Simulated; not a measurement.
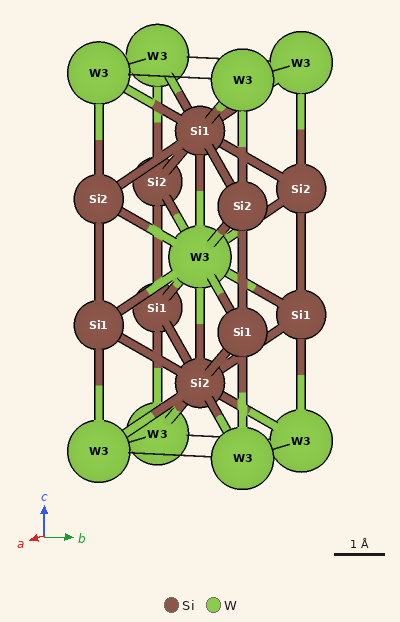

Fig. 1: The starting structure (ball-and-stick view of the cell 2 times as large as that of the calculation, set on its symmetry axes, seen slightly off an axis; atoms are numbered from 1 in the order of the input). Near neighbours in the crystal (not all of them lie inside the picture): Si has 5 Si at 2.55 to 2.56 Å and 5 W at 2.55 to 2.56 Å; W has 10 Si at 2.55 to 2.56 Å.

**Geometry relaxation, with input and output: WSi2 (part 1 of 2)**

The run: geometry relaxation of WSi2 (I4/mmm, 3 atoms in the cell). Method and program: DFT PBEsol, scalar-relativistic, plane waves, PAW, no spin polarisation.

The structure derives from an entry of the Crystallography Open Database. It belongs to a series of runs on one base structure; here: relaxed at 35 GPa. Figures and captions count atoms from 1; the log counts them from 0 in places.

Output
```
Engine: dft, x86_64-unknown-linux-gnu
Pseudopotentials: kind: paw
Pseudopotential: Si, paw, valence charge 4, recommended cutoff 420 eV (normal), Si.paw
Pseudopotential: W, paw, valence charge 14, recommended cutoff 420 eV (normal), W.paw
Functional definition: PBEsol
  exchange = pbesol_x
  correlation = pbesol_c
Crystal: 3 atoms, lattice volume = 37.484 Å³
Basis set: ecut = 420 eV, 761 PW (Γ), exchange–correlation on 60×60×60 points (8 copies of the dense FFT grid, shifted against one another)
Bands: 15, of which v1, the nominal top of the filled ones, is band 11 counted from 1 (10 counted from 0)
Symmetry: 16 space group operations
Space group: I4/mmm (ITA 139), of the structure as read, at distance tolerance 3.3e-5 Å
k-points: 480 of 5832
Non-local potential: Si, projectors of the file, l = 0: 2, l = 1: 2, l = 2: 2
Non-local potential: W, projectors of the file, l = 0: 3, l = 1: 2, l = 2: 2, l = 3: 1
PAW form: soft (Blöchl's): semilocal exchange-correlation on the pseudo side does not see the compensation charge
PAW frozen core: Si, regenerated for the run's functional, and the local potential with it (the file was generated under x = pbe(κ = 0.804, μ = 0.2195149727645171), c = pbe(β = 0.06672455060314922))
PAW frozen core: W, regenerated for the run's functional, and the local potential with it (the file was generated under x = pbe(κ = 0.804, μ = 0.2195149727645171), c = pbe(β = 0.06672455060314922))
PAW one-centre angular grid: Si, 110 points (default); XC on 64 Gauss nodes
PAW one-centre angular grid: W, 590 points (default); XC on 64 Gauss nodes
Initial density: superposition of atomic densities (neutral atoms: chi_scale 0, normalization atom), corrected by the library's trained network
Initial wavefunctions: pseudopotential atomic-orbital guess
Functional: x = pbesol(κ = 0.804, μ = 0.12345679012345678), c = pbesol(β = 0.046)
SCF iter   1: F=—  HF=-11500.770676 eV  |F-HF|=—  |Δ(HF+E_count)|=         —  Δρ=4.32e-3  dr2=4.30e-3  ethr=1.77e-3  ⟨swp⟩=5.0  Hψ=41211  notcnv=0
preconditioner: auto → Kerker (q_TF=auto, 2.496 Å⁻¹)  [metal: Δε(μ)=0.030 eV  Ē_g=8.645 eV  σ=0.150 eV  W_gap=0.05  n_scr=10 (ndim 8)  ℏωp=22.7 eV  f_vac=0.000  D(μ)=0.30/eV (n_scr^D=0)]
SCF iter   2: F=—  HF=-11500.770071 eV  |F-HF|=—  |Δ(HF+E_count)|=   6.05e-4  Δρ=2.36e-3  dr2=1.17e-3  ethr=1.96e-5  ⟨swp⟩=1.0  Hψ=11042  notcnv=0
SCF iter   3: F=—  HF=-11500.769901 eV  |F-HF|=—  |Δ(HF+E_count)|=   1.70e-4  Δρ=4.35e-4  dr2=6.51e-5  ethr=5.32e-6  ⟨swp⟩=2.1  Hψ=10345  notcnv=0
SCF iter   4: F=—  HF=-11500.769884 eV  |F-HF|=—  |Δ(HF+E_count)|=   1.68e-5  Δρ=7.44e-5  dr2=1.56e-6  ethr=2.96e-7  ⟨swp⟩=2.1  Hψ=9967  notcnv=0
iter 5 did not close the SCF: its close was put off for the readings that it lacked (scf_convergence_deferred on its scf_iter line)
SCF iter   5: F=-11500.769884 eV  HF=-11500.769884 eV  |F-HF|=2.02e-8  |Δ(HF+E_count)|=   3.12e-7  Δρ=1.02e-5  dr2=3.97e-8  ethr=7.09e-9  ⟨swp⟩=2.0  Hψ=10388  notcnv=0
SCF iter   6: F=-11500.769884 eV  HF=-11500.769884 eV  |F-HF|=1.02e-10  |Δ(HF+E_count)|=   5.41e-9  Δρ=9.68e-7  dr2=2.55e-10  ethr=1.81e-10  ⟨swp⟩=6.0  Hψ=41653  notcnv=0
SCF 1 converged in 6 iterations: F = -11500.769884 eV  dr2 = 2.55e-10
  greatest PAW one-centre occupation: 1.000 electrons in one spin orbital (limit 2), on the W atom at site 2 (counted from 0), in its partial waves of l = 0
relax step   1: F+E_penalty+E_count = -11500.76988364 eV  Δ(F+E_penalty+E_count) = +0.000e0 eV  max|allowed force component| = 5.850e-4 eV/Å  Δτ_max = 0.0000 Å  P = +17.990 GPa  Ω = 37.484 Å³  (6 SCF iters, dr2 threshold 1.00e-7 eV, accepted)
Crystal: 3 atoms, lattice volume = 34.748 Å³
Basis set: ecut = 420 eV, 657 PW (Γ), exchange–correlation on 60×60×60 points (8 copies of the dense FFT grid, shifted against one another)
Initial density: handed on by an earlier stage of this run
Initial wavefunctions: those handed on with the density
iter 1 solved again at ethr=2.63e-5 eV; its pass at ethr=3.10e-3 eV (dr2=5.78e-3 eV) is discarded
SCF iter   1: F=—  HF=-11500.246296 eV  |F-HF|=—  |Δ(HF+E_count)|=         —  Δρ=3.56e-3  dr2=5.85e-3  ethr=2.63e-5  ⟨swp⟩=1.1  Hψ=50271  notcnv=0
preconditioner: auto → Kerker (q_TF=auto, 2.528 Å⁻¹)  [metal: Δε(μ)=0.114 eV  Ē_g=9.197 eV  σ=0.150 eV  W_gap=0.19  n_scr=10 (ndim 8)  ℏωp=23.6 eV  f_vac=0.000  D(μ)=0.26/eV (n_scr^D=0)]
SCF iter   2: F=—  HF=-11500.244636 eV  |F-HF|=—  |Δ(HF+E_count)|=   1.66e-3  Δρ=1.92e-3  dr2=1.39e-3  ethr=2.63e-5  ⟨swp⟩=1.3  Hψ=7932  notcnv=0
SCF iter   3: F=—  HF=-11500.244049 eV  |F-HF|=—  |Δ(HF+E_count)|=   5.87e-4  Δρ=4.20e-4  dr2=5.09e-5  ethr=6.33e-6  ⟨swp⟩=2.5  Hψ=10328  notcnv=0
SCF iter   4: F=—  HF=-11500.244038 eV  |F-HF|=—  |Δ(HF+E_count)|=   1.15e-5  Δρ=4.31e-5  dr2=4.89e-7  ethr=2.31e-7  ⟨swp⟩=2.5  Hψ=10301  notcnv=0
SCF iter   5: F=-11500.244038 eV  HF=-11500.244038 eV  |F-HF|=1.74e-9  |Δ(HF+E_count)|=   1.57e-7  Δρ=5.22e-6  dr2=6.97e-9  ethr=1.36e-9  ⟨swp⟩=9.9  Hψ=52235  notcnv=0
SCF 2 converged in 5 iterations: F = -11500.244038 eV  dr2 = 6.97e-9
relax step   2: F+E_penalty+E_count = -11500.24403784 eV  Δ(F+E_penalty+E_count) = +5.258e-1 eV  max|allowed force component| = 2.356e-1 eV/Å  Δτ_max = 0.0001 Å  P = +44.985 GPa  Ω = 34.748 Å³  energy of the carried Pulay correction = +9.095e-4 eV  (5 SCF iters, dr2 threshold 3.00e-7 eV, accepted)
Crystal: 3 atoms, lattice volume = 35.716 Å³
Basis set: ecut = 420 eV, 697 PW (Γ), exchange–correlation on 60×60×60 points (8 copies of the dense FFT grid, shifted against one another)
iter 1 solved again at ethr=8.68e-6 eV; its pass at ethr=3.10e-3 eV (dr2=1.91e-3 eV) is discarded
SCF iter   1: F=—  HF=-11500.486040 eV  |F-HF|=—  |Δ(HF+E_count)|=         —  Δρ=1.67e-3  dr2=1.78e-3  ethr=8.68e-6  ⟨swp⟩=1.1  Hψ=44711  notcnv=0
preconditioner: auto → Kerker (q_TF=auto, 2.517 Å⁻¹)  [metal: Δε(μ)=0.065 eV  Ē_g=9.001 eV  σ=0.150 eV  W_gap=0.11  n_scr=10 (ndim 8)  ℏωp=23.2 eV  f_vac=0.000  D(μ)=0.28/eV (n_scr^D=0)]
SCF iter   2: F=—  HF=-11500.485625 eV  |F-HF|=—  |Δ(HF+E_count)|=   4.14e-4  Δρ=8.71e-4  dr2=4.41e-4  ethr=8.09e-6  ⟨swp⟩=1.2  Hψ=7519  notcnv=0
SCF iter   3: F=—  HF=-11500.485466 eV  |F-HF|=—  |Δ(HF+E_count)|=   1.59e-4  Δρ=1.89e-4  dr2=1.81e-5  ethr=2.00e-6  ⟨swp⟩=2.5  Hψ=10096  notcnv=0
SCF iter   4: F=—  HF=-11500.485464 eV  |F-HF|=—  |Δ(HF+E_count)|=   2.44e-6  Δρ=2.37e-5  dr2=1.76e-7  ethr=1.36e-9  ⟨swp⟩=8.8  Hψ=58074  notcnv=0
SCF iter   5: F=-11500.485464 eV  HF=-11500.485464 eV  |F-HF|=7.28e-10  |Δ(HF+E_count)|=   5.53e-8  Δρ=3.35e-6  dr2=2.77e-9  ethr=7.98e-10  ⟨swp⟩=6.4  Hψ=43925  notcnv=0
SCF 3 converged in 5 iterations: F = -11500.485464 eV  dr2 = 2.77e-9
relax step   3: F+E_penalty+E_count = -11500.48546381 eV  Δ(F+E_penalty+E_count) = -2.414e-1 eV  max|allowed force component| = 4.988e-2 eV/Å  Δτ_max = 0.0030 Å  P = +34.326 GPa  Ω = 35.716 Å³  energy of the carried Pulay correction = +5.795e-4 eV  (5 SCF iters, dr2 threshold 3.00e-7 eV, accepted)
Crystal: 3 atoms, lattice volume = 35.665 Å³
Basis set: ecut = 420 eV, 681 PW (Γ), exchange–correlation on 60×60×60 points (8 copies of the dense FFT grid, shifted against one another)
iter 1 solved again at ethr=8.04e-8 eV; its pass at ethr=3.10e-3 eV (dr2=1.77e-5 eV) is discarded
SCF iter   1: F=—  HF=-11500.474522 eV  |F-HF|=—  |Δ(HF+E_count)|=         —  Δρ=1.70e-4  dr2=1.84e-5  ethr=8.04e-8  ⟨swp⟩=2.0  Hψ=43152  notcnv=0
preconditioner: auto → Kerker (q_TF=auto, 2.517 Å⁻¹)  [metal: Δε(μ)=0.073 eV  Ē_g=9.009 eV  σ=0.150 eV  W_gap=0.12  n_scr=10 (ndim 8)  ℏωp=23.3 eV  f_vac=0.000  D(μ)=0.27/eV (n_scr^D=0)]
SCF iter   2: F=—  HF=-11500.474522 eV  |F-HF|=—  |Δ(HF+E_count)|=   4.39e-7  Δρ=9.90e-5  dr2=6.19e-6  ethr=8.04e-8  ⟨swp⟩=1.0  Hψ=7202  notcnv=0
SCF iter   3: F=-11500.474520 eV  HF=-11500.474520 eV  |F-HF|=1.57e-7  |Δ(HF+E_count)|=   2.30e-6  Δρ=1.51e-5  dr2=1.93e-7  ethr=1.36e-9  ⟨swp⟩=7.3  Hψ=48171  notcnv=0
SCF 4 converged in 3 iterations: F = -11500.474520 eV  dr2 = 1.93e-7
relax step   4: F+E_penalty+E_count = -11500.47451954 eV  Δ(F+E_penalty+E_count) = +1.094e-2 eV  max|allowed force component| = 9.258e-3 eV/Å  Δτ_max = 0.0016 Å  P = +34.826 GPa  Ω = 35.665 Å³  energy of the carried Pulay correction = +5.967e-4 eV  (3 SCF iters, dr2 threshold 3.00e-7 eV, accepted)
Crystal: 3 atoms, lattice volume = 35.645 Å³
iter 1 solved again at ethr=4.98e-9 eV; its pass at ethr=3.10e-3 eV (dr2=1.10e-6 eV) is discarded
SCF iter   1: F=—  HF=-11500.470318 eV  |F-HF|=—  |Δ(HF+E_count)|=         —  Δρ=6.83e-5  dr2=1.20e-6  ethr=4.98e-9  ⟨swp⟩=2.3  Hψ=43414  notcnv=0
preconditioner: auto → Kerker (q_TF=auto, 2.517 Å⁻¹)  [metal: Δε(μ)=0.076 eV  Ē_g=9.013 eV  σ=0.150 eV  W_gap=0.13  n_scr=10 (ndim 8)  ℏωp=23.3 eV  f_vac=0.000  D(μ)=0.28/eV (n_scr^D=0)]
SCF iter   2: F=—  HF=-11500.470321 eV  |F-HF|=—  |Δ(HF+E_count)|=   3.45e-6  Δρ=3.84e-5  dr2=4.02e-7  ethr=4.98e-9  ⟨swp⟩=1.0  Hψ=7200  notcnv=0
SCF iter   3: F=-11500.470321 eV  HF=-11500.470321 eV  |F-HF|=6.37e-9  |Δ(HF+E_count)|=   1.64e-7  Δρ=4.33e-6  dr2=9.41e-9  ethr=8.98e-10  ⟨swp⟩=8.4  Hψ=43601  notcnv=0
SCF 5 converged in 3 iterations: F = -11500.470321 eV  dr2 = 9.41e-9
relax step   5: F+E_penalty+E_count = -11500.47032118 eV  Δ(F+E_penalty+E_count) = +4.198e-3 eV  max|allowed force component| = 9.930e-5 eV/Å  Δτ_max = 0.0004 Å  P = +35.005 GPa  Ω = 35.645 Å³  energy of the carried Pulay correction = +6.033e-4 eV  (3 SCF iters, dr2 threshold 1.98e-7 eV, accepted)
iter 1 solved again at ethr=1.48e-10 eV; its pass at ethr=3.10e-3 eV (dr2=3.26e-8 eV) is discarded
SCF iter   1: F=—  HF=-11500.470370 eV  |F-HF|=—  |Δ(HF+E_count)|=         —  Δρ=1.20e-5  dr2=4.65e-8  ethr=1.48e-10  ⟨swp⟩=2.2  Hψ=43265  notcnv=0
SCF iter   2: F=—  HF=-11500.470374 eV  |F-HF|=—  |Δ(HF+E_count)|=   3.76e-6  Δρ=7.09e-6  dr2=1.69e-8  ethr=1.48e-10  ⟨swp⟩=2.1  Hψ=9804  notcnv=0
SCF iter   3: F=-11500.470374 eV  HF=-11500.470374 eV  |F-HF|=2.91e-11  |Δ(HF+E_count)|=   7.17e-9  Δρ=6.46e-7  dr2=9.56e-11  ethr=1.41e-11  ⟨swp⟩=5.6  Hψ=40120  notcnv=0
SCF 6 converged in 3 iterations: F = -11500.470374 eV  dr2 = 9.56e-11
relax step   6: F+E_penalty+E_count = -11500.47037408 eV  Δ(F+E_penalty+E_count) = -5.290e-5 eV  max|allowed force component| = 4.230e-5 eV/Å  Δτ_max = 0.0000 Å  P = +35.000 GPa  Ω = 35.645 Å³  energy of the carried Pulay correction = +6.032e-4 eV  (3 SCF iters, dr2 threshold 3.11e-9 eV, accepted)
Initial wavefunctions: pseudopotential atomic-orbital guess (no wavefunctions were taken with the density)
iter 1 solved again at ethr=2.27e-8 eV; its pass at ethr=3.10e-3 eV (dr2=4.99e-6 eV) is discarded
SCF iter   1: F=—  HF=-11500.469860 eV  |F-HF|=—  |Δ(HF+E_count)|=         —  Δρ=8.66e-5  dr2=3.66e-7  ethr=2.27e-8  ⟨swp⟩=3.2  Hψ=62398  notcnv=0
SCF iter   2: F=—  HF=-11500.469864 eV  |F-HF|=—  |Δ(HF+E_count)|=   3.79e-6  Δρ=4.58e-5  dr2=9.96e-8  ethr=1.66e-9  ⟨swp⟩=1.2  Hψ=7827  notcnv=0
SCF iter   3: F=—  HF=-11500.469864 eV  |F-HF|=—  |Δ(HF+E_count)|=   1.94e-8  Δρ=1.69e-6  dr2=4.02e-10  ethr=4.53e-10  ⟨swp⟩=2.4  Hψ=10211  notcnv=0
SCF iter   4: F=—  HF=-11500.469864 eV  |F-HF|=—  |Δ(HF+E_count)|=  8.00e-11  Δρ=2.30e-7  dr2=8.29e-12  ethr=1.83e-12  ⟨swp⟩=2.0  Hψ=10439  notcnv=0
SCF iter   5: F=-11500.469864 eV  HF=-11500.469864 eV  |F-HF|=7.28e-12  |Δ(HF+E_count)|=  5.46e-12  Δρ=3.74e-8  dr2=3.07e-13  ethr=1.00e-12  ⟨swp⟩=5.1  Hψ=28570  notcnv=0
SCF 7 converged in 5 iterations: F = -11500.469864 eV  dr2 = 3.07e-13
relax step   7: F+E_penalty+E_count = -11500.46986423 eV  Δ(F+E_penalty+E_count) = +5.099e-4 eV  max|allowed force component| = 1.296e-5 eV/Å  Δτ_max = 0.0000 Å  P = +34.985 GPa  Ω = 35.645 Å³  stress off target by 1.62e-2 GPa  SCF on the basis re-selected at this cell (its energy is not comparable with the rows above)  (5 SCF iters)
```

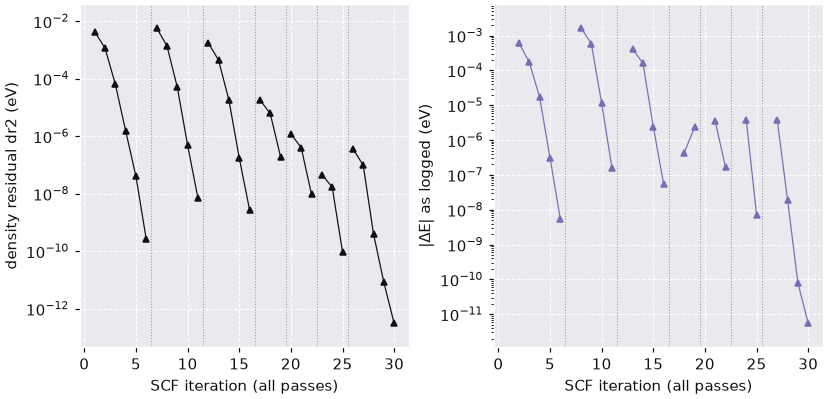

Fig. 2: Convergence of the self-consistent field: density residual dr2 and size of the energy change against the SCF iteration. The dotted lines part the SCF passes of the relaxation: geometry steps, rejected trials and re-solves on a re-selected basis. The 7 passes take 3 to 6 iterations each, 30 in all.

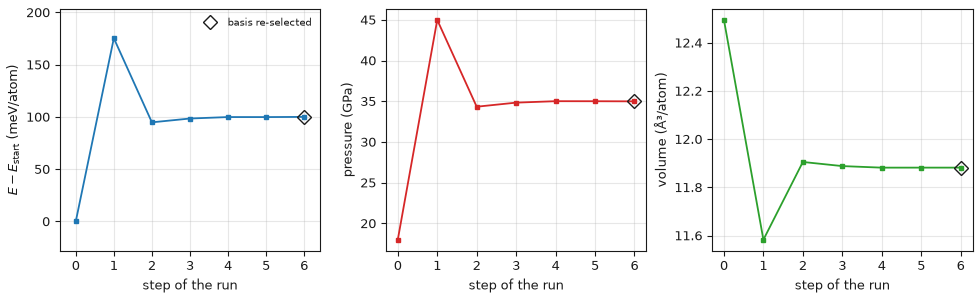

Fig. 3: Progress of the relaxation, step by step (the first geometry is step 0 here and step 1 in the log).

Timing: the PBEsol cell relaxation behind this (3 atoms in its input) needed 64 s of wall time on one thread of Intel Xeon 6975P-C (Granite Rapids), with a peak memory of 0.61 GiB. Command: `dft run input.yaml --threads 1 --pin off --max-ram 3072MiB --backend cpu --events-out ev --progress --plain --runs-dir out`. The host was shared, so the time is rough. The program was a development build.
